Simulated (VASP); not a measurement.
Consider CsAu.

```
Cs Au
1.0
     0.00000    4.25800    0.00000
     0.00000    0.00000    4.25800
     4.25800    0.00000    0.00000
Cs Au
1 1
Direct
  0.50000 0.50000 0.50000
  0.00000 0.00000 0.92954
```

Space group P4mm; changed on purpose from its base cell (atom 2 (Au) moved by (-0.300, +0.000) A along x and y).

All numbers below come from VASP, Kohn-Sham DFT of a periodic cell, PBE, VASP PAW PBE potentials, recommended.

Question: What will maps of the valence pseudo-density and electron localisation function show?

Answer: Cs–Au (3.52 Å): ρ at the midpoint is about 0.1 e/Å³; the ELF is about 0.10 at the midpoint: no shared electron pair shows on this line.
Cs–Au (3.87 Å): ρ at the midpoint is about 0.05 e/Å³; the ELF is about 0.05 at the midpoint: no shared electron pair shows on this line.

Question: Does the calculation give a band gap?

Answer: It is gapped, with a Kohn–Sham gap of 1.1 eV at the computed k-points (the band edges may lie off the mesh, which would make the gap smaller).

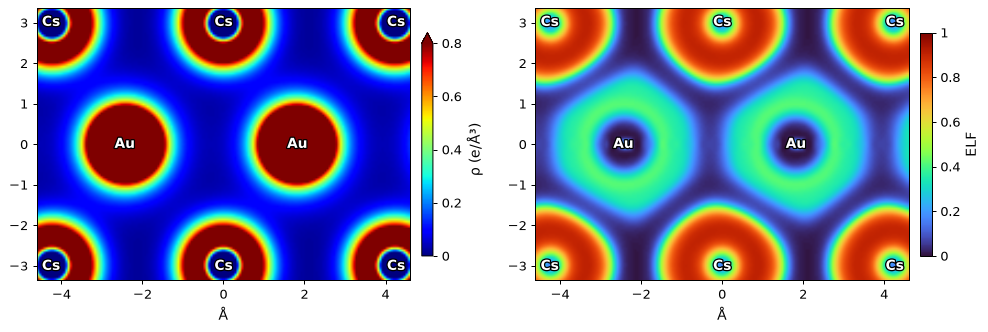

Computed valence pseudo-density and electron localisation function on the (11̄0) plane of the conventional cell, in this order. 

The PBE single point behind this (2 atoms in its input) took 28 s (wall time) on one MPI rank of Intel Xeon Platinum 8259CL (Skylake/Cascade Lake). Command: `mpirun -np 1 vasp_std > vasp.out`. The host was shared with other jobs, which can slow a run.
